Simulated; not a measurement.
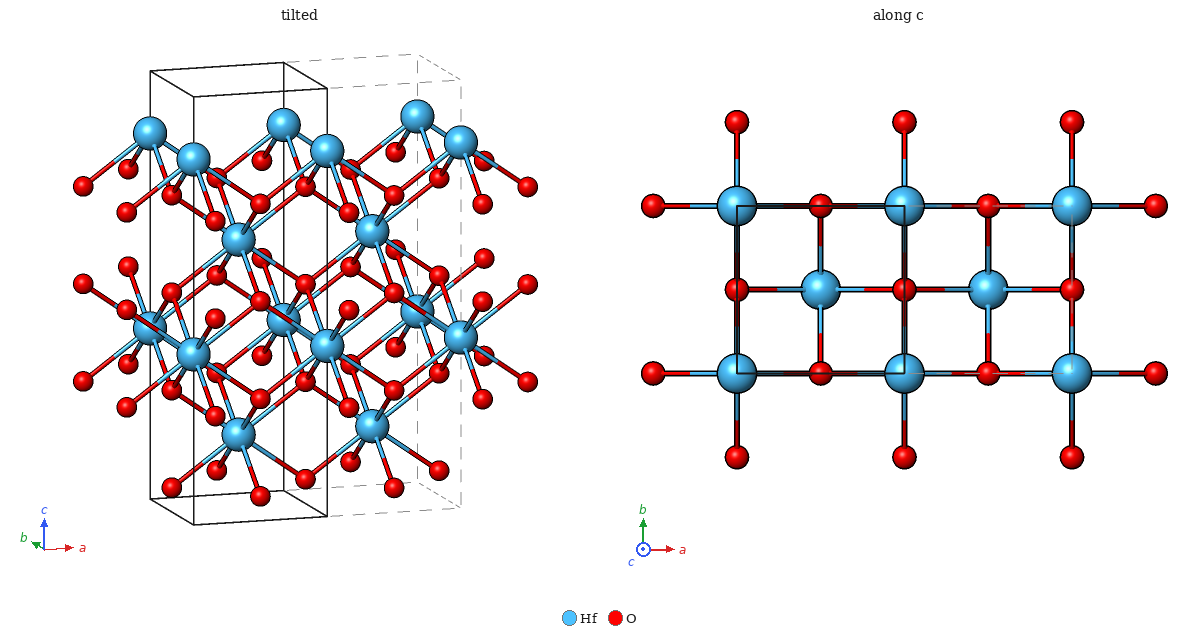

View slightly off an axis and along the c axis, drawn as a ball-and-stick model. Solid lines give the conventional unit cell, repeated here 2×1×1 times. Some atoms of the next cells are drawn as well. Cell: a = 3.617 Å, b = 3.617 Å, c = 11.230 Å, α = 90.00°, β = 90.00°, γ = 90.00°.

- The solid is HfO$_{2}$.
- The lattice is primitive tetragonal and the space group P4mm (No. 99).
- Content of the cell: 4 Hf, 8 O (Z = 4).
- Numbers of contacts at bonding distance: Hf 4 to 8 (mean 7.0) and O 2 to 4 (mean 3.5). Some metal-metal contacts may not be counted.

Its origin is a structure as deposited in the Crystallography Open Database. The crystal was then opened or pressed together across a cut. It went into a calculation with the program.

At this level of theory the run's own cell isn't at rest (stretched, at -15 GPa and forces up to 3.6 eV/Å), so its distances can differ from those at equilibrium, the more so the softer the solid.

Time and hardware: the r2SCAN single point behind this (12 atoms in its input) took 36 s (wall time) on 2 threads of Intel Xeon Platinum 8488C (Sapphire Rapids), with a peak memory of 0.81 GiB. The host was shared, and the program was a development build.
